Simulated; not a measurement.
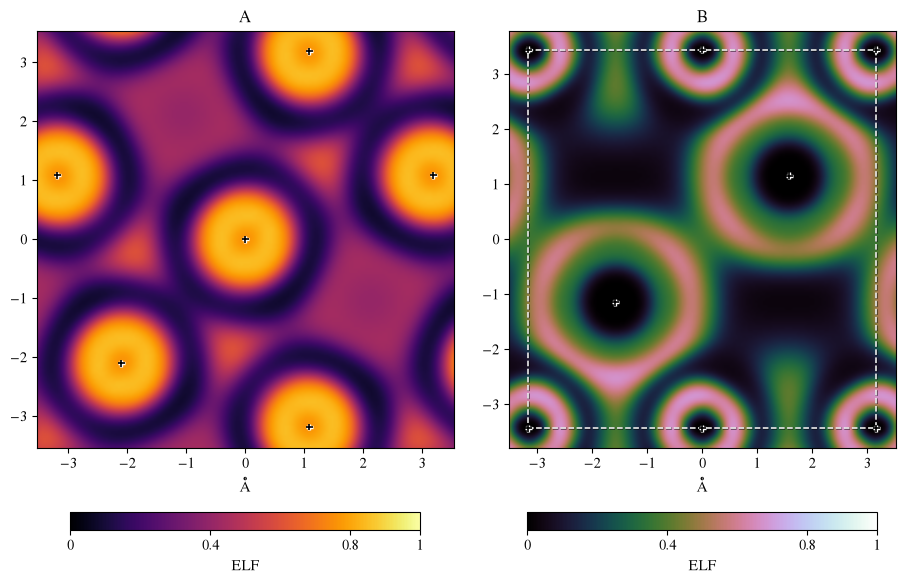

The electron localisation function of 2 systems, each on a plane through atoms (crosses mark nuclei in the plane).

Level of theory: DFT r2SCAN, scalar-relativistic, plane waves, PAW.

System 1: TiSb, the (110) plane of the conventional cell. Space group P6₃/mmc; changed on purpose from its base cell (biaxial strain in the a-b plane, c and atoms relaxed: -2.0 %); computed without spin polarisation.

```
Ti Sb
1.0
     3.97271    0.00000    0.00000
    -1.98635    3.44046    0.00000
     0.00000    0.00000    6.33054
Ti Sb
2 2
Direct
  0.00000 0.00000 0.00000
  0.00000 0.00000 0.50000
  0.33333 0.66667 0.25000
  0.66667 0.33333 0.75000
```

System 2: Hf2Ni, the (001) plane of the conventional cell. Space group I4/mcm; computed without spin polarisation.

```
CELL_PARAMETERS angstrom
6.37457 0.00000 0.00000
0.00000 6.37457 0.00000
0.00000 0.00000 5.23350
ATOMIC_POSITIONS crystal
Hf 0.16516 0.66516 0.00000
Hf 0.66516 0.16516 0.50000
Hf 0.33484 0.16516 0.00000
Hf 0.83484 0.66516 0.50000
Hf 0.83484 0.33484 0.00000
Hf 0.33484 0.83484 0.50000
Hf 0.16516 0.33484 0.50000
Hf 0.66516 0.83484 0.00000
Ni 0.00000 0.00000 0.25000
Ni 0.50000 0.50000 0.75000
Ni 0.00000 0.00000 0.75000
Ni 0.50000 0.50000 0.25000
```

> Match each panel to its system.

Panel A is system 2, Hf2Ni: the plane holds Hf. Hf–Hf (2.98 Å): the ELF is about 0.15 at the midpoint; no shared electron pair shows on this line. Panel B is system 1, TiSb: the plane holds Ti and Sb. Ti–Sb (2.79 Å): the ELF reaches about 0.60 near the midpoint.

Of two timed runs behind this (r2SCAN cell relaxation; inputs of 4 to 6 atoms), the shorter took 3.5 min of wall time and the longer 8.8 min, on one thread of Arm Neoverse V1 or Arm Neoverse V2. Launch command: `dft run input.yaml --threads 1 --pin off --max-ram 2560MiB --backend cpu --events-out ev --progress --plain --runs-dir out`. The hosts were shared with other jobs. The program was a development build.
